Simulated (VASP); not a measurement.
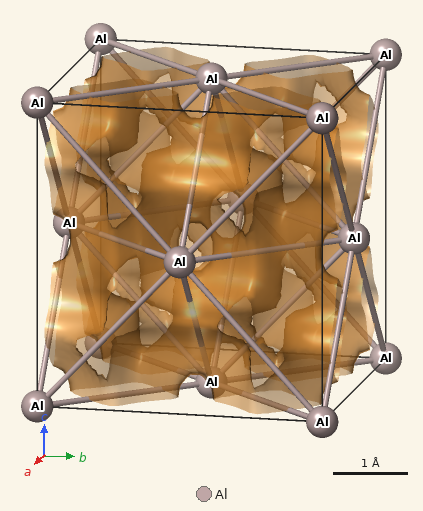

*Al. Isosurface of the ELF at 0.55 (orange), seen slightly off an axis. Only the valence region is drawn (cores and ρ < 0.01 e/Å³ removed). Sticks mark near contacts.*

Space group Fmmm; changed on purpose from its base cell (strained and moved within a subgroup).

Theory: VASP 6.6.1, Kohn-Sham DFT of a periodic cell, PBEsol, VASP PAW PBE potentials, recommended.

In a PAW calculation such maps are meaningful between the atoms, not at the nuclei.

### Where are the electrons localised?

The ELF exceeds this value in one network that runs through the whole crystal, counted in one cell of 4 atoms. Regions shared between cells count once. There are no localised bonds or lone pairs at this value. Profiles from the grid: Al–Al (2.75 Å): the ELF peaks at about 0.70 between the atoms. Al–Al (2.85 Å): the ELF peaks at about 0.60 between the atoms.

Run time: the PBEsol single point behind this took 19 s of wall time on one MPI rank of Intel Xeon 6975P-C (Granite Rapids). The command was `mpirun -np 1 vasp_std > vasp.out`. The host was shared with other jobs.
